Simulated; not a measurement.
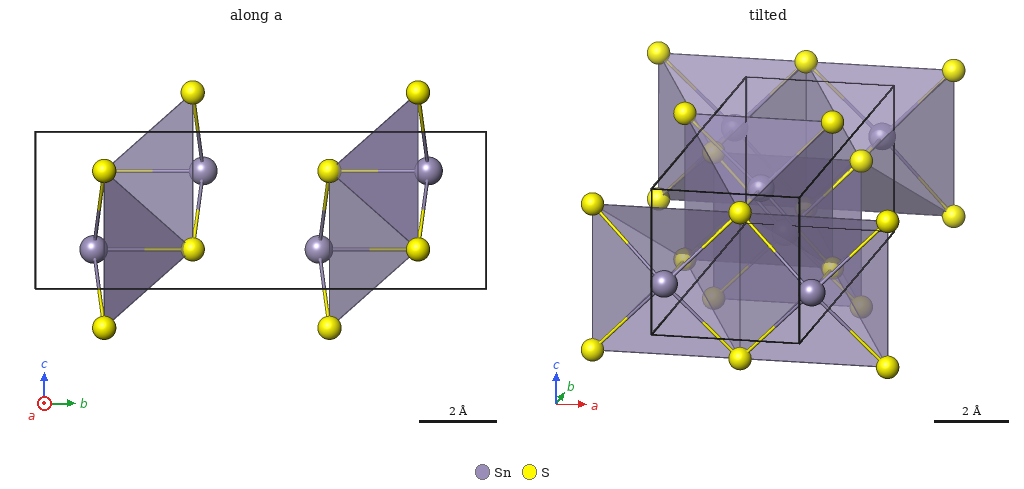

Shown here is a polyhedral view of the crystal, taken along the a axis and slightly off an axis. The parallelepiped is the conventional unit cell. Some atoms of the next cells are drawn as well.

SnS, space group Cmcm (No. 63), a = 4.12 Å, b = 11.83 Å, c = 4.12 Å, α = 90.00°, β = 90.00°, γ = 90.00°.

The calculation used DFT PBE, scalar-relativistic, plane waves, PAW, with a basis cut at 420 eV, k-points about 0.16 Å⁻¹ apart, no spin polarisation.

**What is the electronic character?**

A semiconductor at this level, with a gap of 0.39 eV on the k-mesh (the true edges may lie between mesh points, so the gap can be somewhat smaller).

The cell started as a measured structure from the Crystallography Open Database. The structure drawn was relaxed with DFT PBE, scalar-relativistic, plane waves, PAW.

The PBE cell relaxation behind this (4 atoms in its input) needed 2.5 min of wall time on one thread of Arm Neoverse V1, with a peak memory of 0.63 GiB. The host was shared, so the time is rough. The program was a development build.
